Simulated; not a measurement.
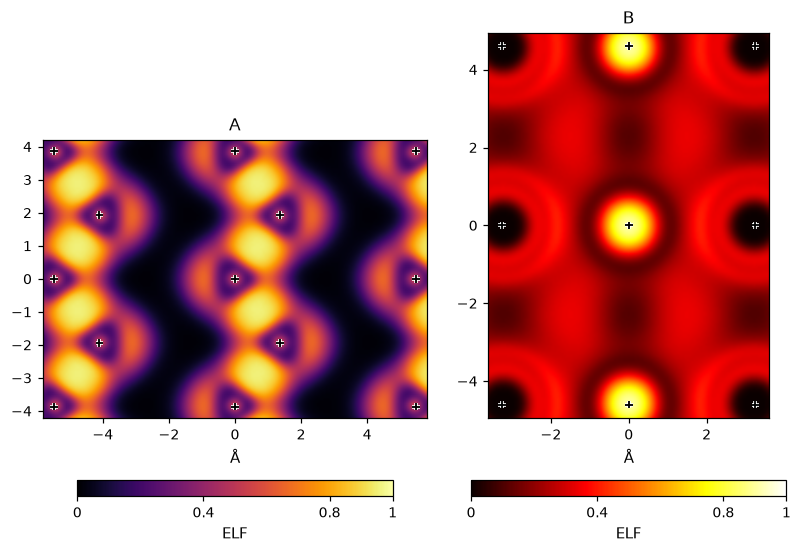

The ELF of 2 systems, each on a plane through atoms (crosses mark nuclei in the plane).

Method: DFT PBE, scalar-relativistic, plane waves, PAW.

System 1: Si, the (011) plane of the conventional cell. Space group Fd-3m; a cell that goes back to a database of computed crystals (as listed there, or changed since), not necessarily the ambient phase.

```xyz
8
Lattice="5.4701 0.0000 0.0000 0.0000 5.4701 0.0000 0.0000 0.0000 5.4701" Properties=species:S:1:pos:R:3 pbc="T T T"
Si    1.3675    1.3675    1.3675
Si    4.1026    4.1026    1.3675
Si    4.1026    1.3675    4.1026
Si    1.3675    4.1026    4.1026
Si    0.0000    0.0000    0.0000
Si    2.7350    2.7350    0.0000
Si    2.7350    0.0000    2.7350
Si    0.0000    2.7350    2.7350
```

System 2: MnSn$_{3}$, the (100) plane of the cell of the magnetic structure. Space group Pm-3m; started from the Cu3Au (L1_2) prototype, which need not be the ambient phase; spin-polarised.

```yaml
crystal:
  lattice:
    - [0.00000, -4.60277, -4.60277]
    - [0.00000, 4.60277, -4.60277]
    - [4.60277, 0.00000, 0.00000]
  atoms:
    - { symbol: Sn, position: [0.50000, 0.00000, 0.00000] }
    - { symbol: Sn, position: [0.75000, 0.75000, 0.50000] }
    - { symbol: Sn, position: [0.75000, 0.25000, 0.50000] }
    - { symbol: Mn, position: [0.00000, 0.00000, 0.00000] }
    - { symbol: Sn, position: [0.00000, 0.50000, 0.00000] }
    - { symbol: Sn, position: [0.25000, 0.25000, 0.50000] }
    - { symbol: Sn, position: [0.25000, 0.75000, 0.50000] }
    - { symbol: Mn, position: [0.50000, 0.50000, 0.00000] }
```

Match each panel to its system.

Panel A is system 1, Si: the plane holds Si. Si–Si (2.37 Å): the ELF peaks at about 0.95 between the atoms: localised, covalent bonding. Panel B is system 2, MnSn$_{3}$: the plane holds Mn and Sn. Mn–Sn (3.25 Å): the ELF is about 0.35 at the midpoint (no localised pair shows between them).

Wall times: PBE cell relaxation (2 atoms), 2.1 s on 4 threads of Arm Neoverse N1; PBE single point (8 atoms), 1.7 min on one thread of Intel Xeon Platinum 8259CL (Skylake/Cascade Lake). Launch command of the longer: `dft run input.yaml --threads 1 --pin off --max-ram 2560MiB --backend cpu --events-out ev --progress --plain --runs-dir out`. Each time covers all that its run computed. The hosts were shared with other jobs. The program was a development build.
